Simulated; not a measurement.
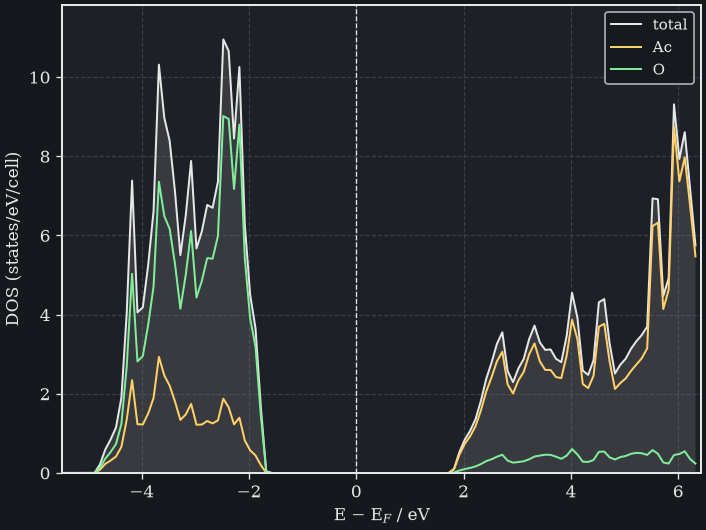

What does this figure show?

Density of states of Ac2O3, space group P-3m1, 5 atoms in the cell (a = 4.080 Å, c = 6.300 Å (hexagonal axes)). RPBE, built-in PAW earlier set, no spin polarisation, no spin-orbit coupling, 8×8×4 k mesh in the self-consistent step, 590 eV cutoff, Fermi-Dirac smearing of 0.01 eV. Energies are counted from the Fermi level. The partial curves are projected on Löwdin-orthogonalised atomic shells.

There is a gap; over the k points computed it is 3.52 eV. By projected weight, the top eV of the valence band is O (85 %) and Ac (15 %); the bottom eV of the conduction band is Ac (87 %) and O (13 %).

The density of states comes from the program's own step for it, whose mesh and broadening can differ from those of the self-consistent step. Spin-orbit coupling is left out, which matters for Ac. The PAW data sets were made with another functional. LDA, GGA and most meta-GGA functionals understate gaps. The cell is at 3 GPa in this functional.

The run behind this (5 atoms in its input) took 26 s of wall time on 2 threads of Arm Neoverse V2, with a peak memory of 0.76 GiB. The command was `dft run input.yaml --threads 2 --pin off --max-ram 5120MiB --backend cpu --events-out ev --progress --plain --runs-dir out`. The host was shared, and the program was a development build.
